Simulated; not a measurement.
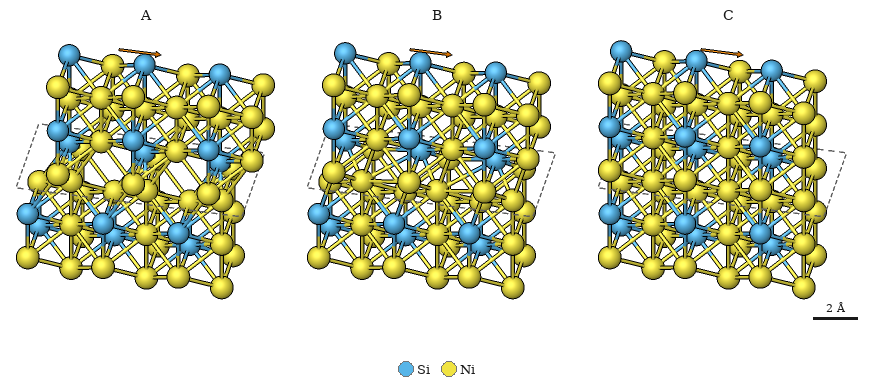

A crystal of SiNi$_{3}$ (Pm-3m): the crystal above a cut along the (1 1 0) plane of the conventional cell (between a plane of Ni below and one of Ni/Si above, 1.24 Å apart) is slid rigidly by fractions of an in-plane lattice vector 3.51 Å long (a generalised stacking fault). One cut stands in each cell, which starts 9.9 Å high; nothing is relaxed, and the dashed outline marks the cut, the arrow on top the direction of slip. The picture is a ball-and-stick view of the layers on both sides of the cut, seen obliquely from above.

The calculation used DFT PBE, scalar-relativistic, plane waves, PAW. Settings: plane-wave cutoff 420 eV; k-point mesh 13 × 10 × 5; occupations gaussian; smearing width 0.15 eV; no spin polarisation. Energies (free energies at the smearing named) are counted from the relaxed crystal.

Q: Order these geometries by energy, lowest first.

A: Lowest first: C (the slip 0.00, 0 mJ/m²), B (the slip 0.20, 2493 mJ/m²), A (the slip 0.40, 9106 mJ/m²). Over the whole scan: the curve starts and ends at zero, since a full lattice vector restores the crystal. Its highest computed point is 9106 mJ/m² at slip 0.40 and 0.60. The points are too sparse to place its extrema closely. Relaxation across the fault would lower the values.

Limits of the set-up: an element that often carries a moment was run without spin polarisation.

Run times: 4 of the runs behind this (PBE single point; inputs of 16 atoms) needed 51 s to 3.5 min of wall time each, on 2 threads of Intel Xeon 6975P-C (Granite Rapids). Launch command: `dft run input.yaml --threads 2 --pin off --max-ram 5120MiB --backend cpu --events-out ev --progress --plain --runs-dir out`. The hosts were shared with other jobs. The program was a development build.
